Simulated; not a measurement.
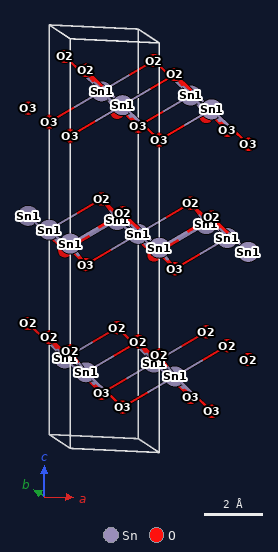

Reference structure: a symmetric starting cell of SnO$_{2}$. A ball-and-stick model of the conventional cell (3 times the calculation's cell), repeated 2 × 2 × 1 with one cell outlined, seen slightly off an axis. Lengths and directions refer to the drawn axes.

All numbers below come from DFT PBE, scalar-relativistic, plane waves, PAW. (plane-wave cutoff 420 eV; k-point mesh 12 × 12 × 12; occupations gaussian; smearing width 0.02 eV; no spin polarisation)

The variant: The cell is strained by −1.9 % along c and +1.1 % across it (volume +0.3 %) and the O atoms are displaced by 0.12 Å relative to the cell: O2 0.12 Å along −c. No relaxation follows. The starting cell wasn't computed here and needn't be at equilibrium, so the pressure needn't be due to the change alone.

Input
```yaml
crystal:
  lattice:
    - [1.6350104665, 0.943973733, 4.7097653723]
    - [-1.6350104665, 0.943973733, 4.7097653723]
    - [0.0, -1.887947466, 4.7097653723]
  atoms:
    - { symbol: Sn, position: [0.5, 0.5, 0.5] }
    - { symbol: O, position: [0.2286658772, 0.2286658772, 0.2286658772] }
    - { symbol: O, position: [0.7713341228, 0.7713341228, 0.7713341228] }
basis:
  ecutwfc: 420
kpoints:
  mp_grid: { grid: [12, 12, 12] }
hamiltonian:
  xc: pbe
scf:
  occupations: { method: gaussian, width: 0.02 }
output:
  forces: true
  stress: true
  eigenvalues: true
  write_density: true
  write_potential: true
  elf: true
  volumetric_format: npy
```

Command:
```bash
dft run input.yaml --threads 1 --pin off --max-ram 1331MiB --backend cpu --events-out ev --progress --plain --runs-dir out
```

### What does the calculation give for the changed structure?

The pressure is 7.2 GPa (not all of it need come from the change, since the unchanged cell can be under pressure at this level too). The principal stresses (compression positive) are 9.5 GPa along c and 6.0 GPa across it. The largest forces, 1.5 eV/Å, act on O2 and O3; on O2 it points along +c. The forces point straight back along the displacements (cosine −1.00). Among the bonded contacts that change: O–Sn 2.125 → 2.081 Å. The space group stays R-3m (No. 166).

The changed structure in the same view:

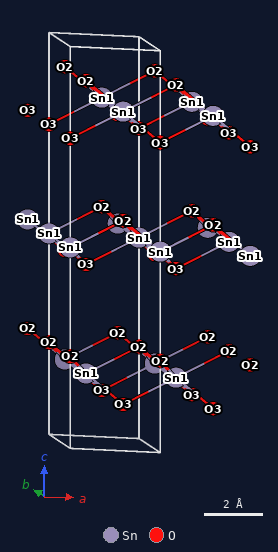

The PBE single point behind this (3 atoms in its input) took 17 s on one thread (processor not recorded). The program was a development build.
